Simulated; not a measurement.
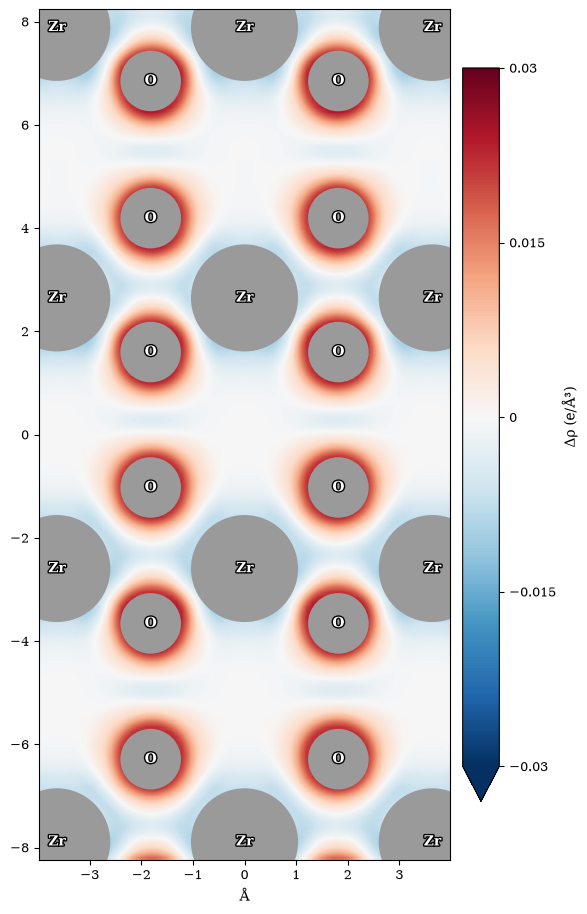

Zr$_{6}$O$_{11}$: difference of two self-consistent densities at the same geometry, ρ(r2SCAN) − ρ(PBE), on the (100) plane of the conventional cell. Grey discs cover the cores, where the PAW densities can't be compared. Cores are masked to 1.0 Å (Zr) and 0.6 Å (O).

Space group Pmm2. The cell comes from a database of computed structures, not from a measurement.

Both runs: unnamed code, scalar-relativistic, plane waves and PAW, same cutoff, k-points and PAW files (made with PBE).

Q: How does the change of level move the electrons?

A: Against PBE, and outside the masked cores, the largest gain lies at the edge of the masked core of O, and the largest loss lies at the edge of the masked core of Zr.
- Bader charges are Zr +1.73 to +2.61 and O −1.40 to −1.30 e with PBE and Zr +1.76 to +2.70 and O −1.44 to −1.35 e with r2SCAN.
- At this volume the pressure is −4 GPa with PBE and −7 GPa with r2SCAN.
- The gap on the mesh is 0.41 eV with PBE and 0.64 eV with r2SCAN.

Run times: 48 s (r2SCAN) and 44 s (base cell), on 4 threads of Intel(R) Xeon(R) 6975P-C (Granite Rapids), on a shared host.
